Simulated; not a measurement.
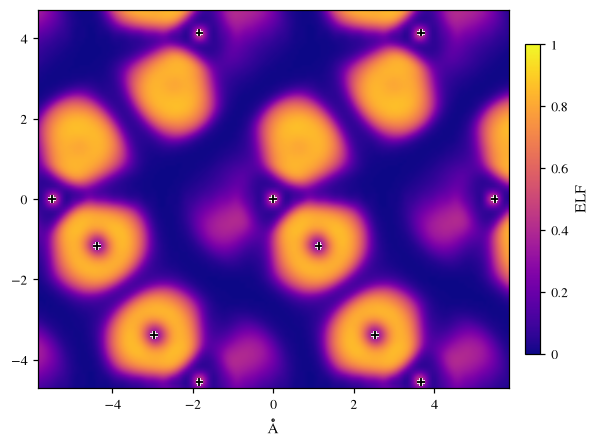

The electron localisation function on a plane through atoms (crosses mark nuclei in the plane).

Computed with an electronic-structure code, DFT PBE, scalar-relativistic, plane waves, PAW.

Candidates:
A. SnO$_{2}$, a = 6.83 Å, b = 6.83 Å, c = 8.08 Å, α = 115.00°, β = 115.00°, γ = 90.00°. Space group P4₂/mnm; a cell that goes back to a database of computed crystals (as listed there, or changed since), not necessarily the ambient phase.
B. SiO$_{2}$, a = 5.02 Å, b = 5.02 Å, c = 5.51 Å, α = 90.00°, β = 90.00°, γ = 120.00°. Space group P3₁21; a cell that goes back to a database of computed crystals (as listed there, or changed since), not necessarily the ambient phase.

> Which system is this?

Candidate B: SiO$_{2}$ on the (110) plane of the conventional cell, which holds Si and O. Si–O (1.63 Å): the ELF peaks at about 0.85 between the atoms; a short, strongly polar bond.

Wall time of the runs: PBE single point (24 atoms), 4.1 s on 4 threads of Intel Xeon Platinum 8488C (Sapphire Rapids); PBE cell relaxation (9 atoms), 42 s on 2 threads of Arm Neoverse V2. Each time covers all that its run computed. The hosts were shared, and the program was a development build.
